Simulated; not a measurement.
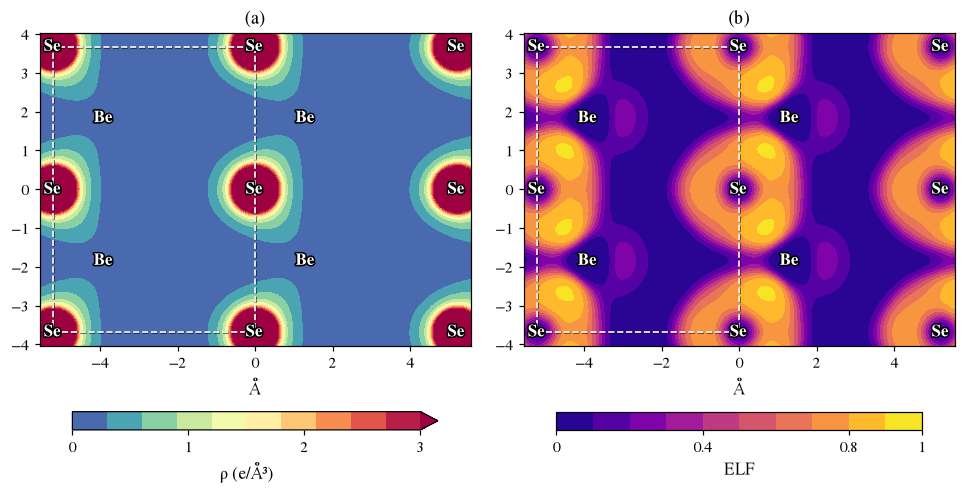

BeSe. (a) valence charge density (pseudo); (b) ELF on the (011) plane of the conventional cell.

Space group F-43m.

Method: Kohn-Sham DFT of a periodic cell, r2SCAN0 with D3(BJ), spin-orbit coupling, built-in PAW.

In a PAW calculation such maps are meaningful between the atoms, not at the nuclei.

**Read the bonding off the picture.**

The section cuts through Se and Be sites.
Be–Se (2.25 Å): ρ at the midpoint is about 0.59 e/Å³; the ELF peaks at about 0.90 between the atoms (a polar covalent bond).
Between the atoms the lowest density in this plane is 0.02 e/Å³.

**Metal or insulator at this level of theory?**

It is gapped, with a Kohn–Sham gap of 4.6 eV on the k-point mesh, an upper bound to the gap of this method.

Time and hardware: the run behind this (2 atoms in its input) took 69 s (wall time) on 2 threads of Arm Neoverse V1, with a peak memory of 1.5 GiB. The host was shared, so the time is rough. The program was a development build.
